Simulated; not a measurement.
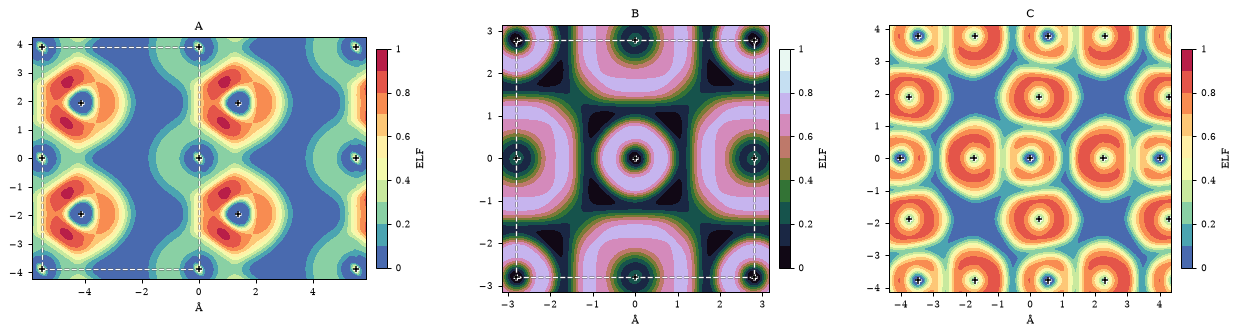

The ELF of 3 systems, each on a plane through atoms (crosses mark nuclei in the plane).

Computed with DFT PBE, scalar-relativistic, plane waves, PAW.

System 1: GaP, the (011) plane of the conventional cell. Space group F-43m; a generated structure, not necessarily the stable one.

```cif
data_structure
_symmetry_space_group_name_H-M 'P 1'
_symmetry_Int_Tables_number 1
_cell_length_a 5.5053
_cell_length_b 5.5053
_cell_length_c 5.5053
_cell_angle_alpha 90.000
_cell_angle_beta 90.000
_cell_angle_gamma 90.000
_cell_volume 166.86
loop_
_atom_site_label
_atom_site_type_symbol
_atom_site_fract_x
_atom_site_fract_y
_atom_site_fract_z
_atom_site_occupancy
Ga1 Ga 0.50000 0.50000 0.00000 1
Ga2 Ga 0.00000 0.50000 0.50000 1
Ga3 Ga 0.00000 0.00000 0.00000 1
Ga4 Ga 0.50000 0.00000 0.50000 1
P1 P 0.25000 0.75000 0.25000 1
P2 P 0.75000 0.75000 0.75000 1
P3 P 0.75000 0.25000 0.25000 1
P4 P 0.25000 0.25000 0.75000 1
```

System 2: ScAs, the (010) plane of the conventional cell. Space group Fm-3m; a generated structure, not necessarily the stable one; changed on purpose from its base cell (volume × 1.06); computed pressure about −4 GPa in this cell.

System 3: WO$_{3}$, the (11̄0) plane of the conventional cell. Space group P4/nmm.

Q: Match each panel to its system.

A: Panel A is system 1, GaP: the plane holds Ga and P. Ga–P (2.38 Å): the ELF peaks at about 0.90 in the valence shell of P, 0.9 Å from its nucleus, and is about 0.75 at the midpoint. Panel B is system 2, ScAs: the plane holds Sc and As. Sc–As (2.80 Å): the ELF is about 0.50 at the midpoint. Panel C is system 3, WO$_{3}$: the plane holds W and O. W–O (1.75 Å): the ELF peaks at about 0.75 in the valence shell of O, 0.5 Å from its nucleus, and drops to about 0.30 between the two atoms.

Wall times: PBE single point (2 atoms), 3.6 s on one thread of Intel Xeon Platinum 8375C (Ice Lake); PBE cell relaxation (2 runs, 2 to 8 atoms), 7 to 88 s each on one thread of Arm Neoverse V1. Launch command: `dft run input.yaml --threads 1 --pin off --max-ram 2560MiB --backend cpu --events-out ev --progress --plain --runs-dir out`. The times give a sense of scale, and aren't a controlled comparison. The hosts were shared, so the times are rough. The program was a development build.
